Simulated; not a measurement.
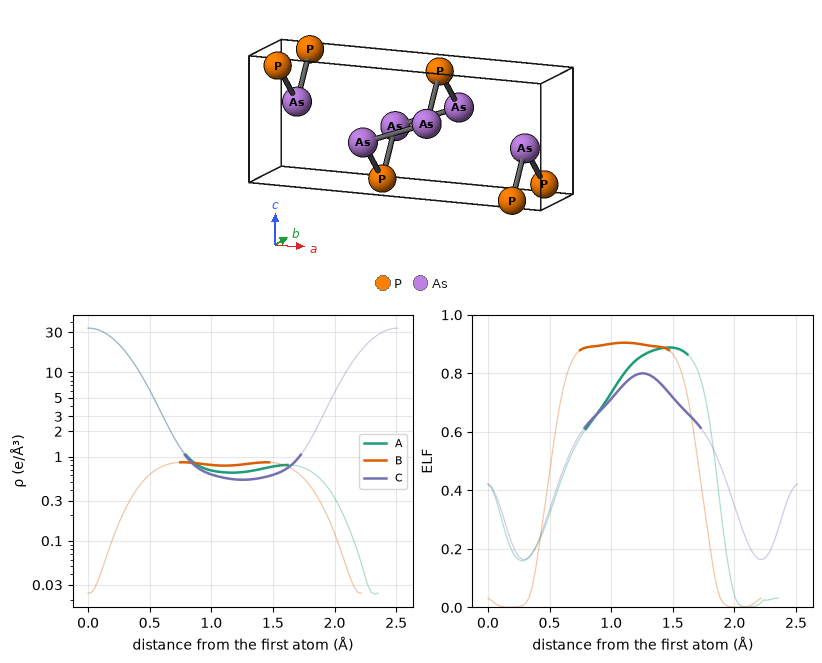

AsP. Valence charge density (pseudo) and ELF along straight lines between neighbouring atoms. Thin, pale parts lie inside the atomic spheres. The structure is drawn too.

Space group C2/m; a structure from a database of computed crystals, not necessarily the ambient phase; started from the database structure prototype, which need not be the ambient phase.

Level of theory: DFT, HSE06, plane waves, PAW.

Core electrons are frozen (PAW), and the valence fields are smoothed inside the atomic spheres.

The calculation's input:

```
crystal:
  lattice:
    - [5.4424715464, -1.7438436225, 0.2078981316]
    - [5.4424715464, 1.7438436225, 0.2078981316]
    - [-0.0184684057, 0.0, 4.5418342624]
  atoms:
    - { symbol: P, position: [0.0982648024, 0.0982648024, 0.0558870928] }
    - { symbol: P, position: [0.9017351976, 0.9017351976, 0.9441129072] }
    - { symbol: As, position: [0.3907872589, 0.3907872589, 0.5976602432] }
    - { symbol: As, position: [0.6092127411, 0.6092127411, 0.4023397568] }
kpoints:
  mp_grid: { grid: [6, 6, 4] }
  band_path:
    path:
      - [0.0, 0.0, 0.0]
      - [0.2756587221, -0.2756587221, 0.0]
      - [-0.2756587221, -0.7243412779, 0.0]
      - [-0.5, -0.5, 0.0]
      - [-0.5, -0.5, -0.5]
      - [-0.2735598004, -0.7264401996, -0.5]
      - [0.2735598004, -0.2735598004, -0.5]
      - [0.0, 0.0, -0.5]
      - [0.0, -0.5, -0.5]
      - [-0.4775658722, -0.5224341278, 0.0]
    npoints: 1
hamiltonian:
  xc: hse06
scf:
  occupations: { method: fermi_dirac, width: 0.02 }
  n_extra_bands: 5
output:
  forces: true
  stress: true
  eigenvalues: true
  write_density: true
  write_potential: true
  elf: true
  volumetric_format: npy
```

Launched as:

```sh
dft run input.yaml --threads 2 --pin off --max-ram 2211MiB --backend cpu --events-out ev --progress --plain --runs-dir out
```

Below, planes, directions and counts refer to the conventional cell (a = 10.89 Å, b = 3.49 Å, c = 4.54 Å, α = 90.00°, β = 91.95°, γ = 90.00°).

> Which curve belongs to which contact (As–As, As–P and P–P)? The first atom named is at distance zero.

Curve A: As–P (2.35 Å): ρ at the midpoint is about 0.65 e/Å³; the ELF peaks at about 0.90 between the atoms: localised, covalent bonding. Curve B: P–P (2.22 Å): ρ is about 0.78 e/Å³ halfway; the ELF peaks at about 0.90 between the atoms; a shared electron pair. Curve C: As–As (2.51 Å): ρ at the midpoint is about 0.53 e/Å³; the ELF peaks at about 0.80 between the atoms, as expected for a covalent bond.

Cost: the HSE06 single point behind this (4 atoms in its input) took 7.2 min of wall time on 2 threads of Arm Neoverse N1, with a peak memory of 1.9 GiB. The host was shared, and the program was a development build.
